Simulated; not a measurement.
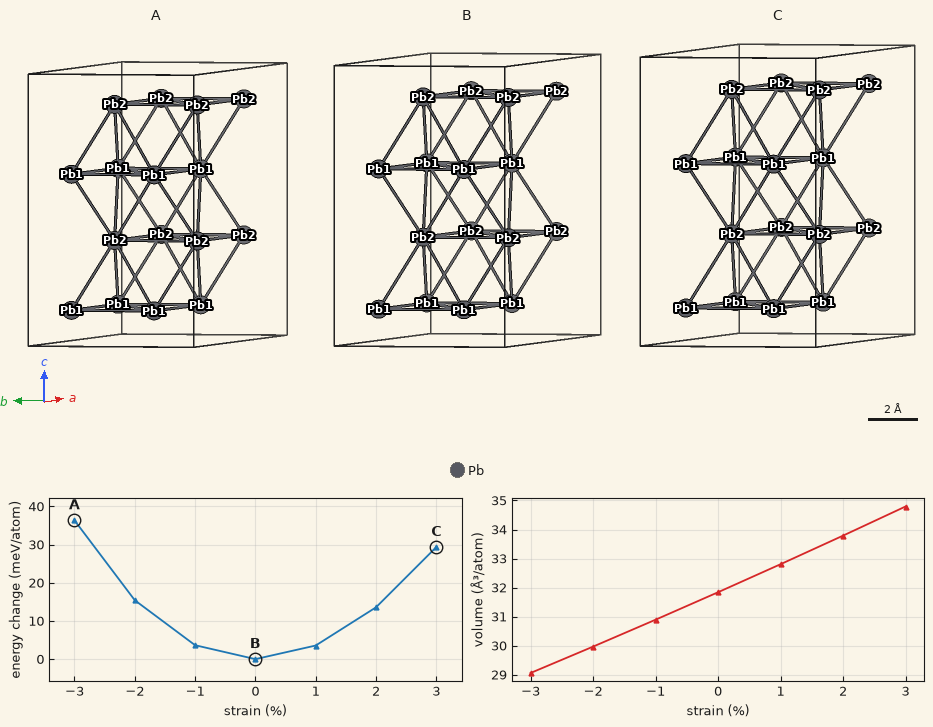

Members of a series of calculations on a crystal of Pb (set up in P6_3/mmc), marked on the first curve. A ball-and-stick model of the cell of the calculation, repeated to show the pattern, seen from a free direction.

These are results of DFT PBE, scalar-relativistic, plane waves, PAW, not measurements. (plane-wave cutoff 420 eV; k-point mesh 15 × 15 × 8; occupations gaussian; smearing width 0.1 eV; no spin polarisation)

Which kind of strain is it, and how does the structure respond?

Answer. Equal strain along all axes, cell held, atoms relaxed. A (strain −3.0 %): energy change 36.3 meV/atom, volume 29.06 Å³ per atom. B (strain 0.0 %): energy change 0.0 meV/atom, volume 31.84 Å³ per atom. C (strain 3.0 %): energy change 29.3 meV/atom, volume 34.79 Å³ per atom. The rest compares A with C. The drawn cell changes as follows: a = b 6.880 → 7.306 Å (+6.2 %), c 11.341 → 12.043 Å (+6.2 %); the volume changes by +19.7 %. Among the bonded contacts that change: Pb–Pb 3.462 → 3.676 Å, Pb–Pb 3.440 → 3.653 Å.

Time and hardware: 7 of the runs behind this (PBE single point; inputs of 2 atoms) took 11 to 15 s of wall time each (median 13 s), on one thread (processor not recorded). Launch command: `dft run input.yaml --threads 1 --pin off --max-ram 1331MiB --backend cpu --events-out ev --progress --plain --runs-dir out`. The program was a development build.
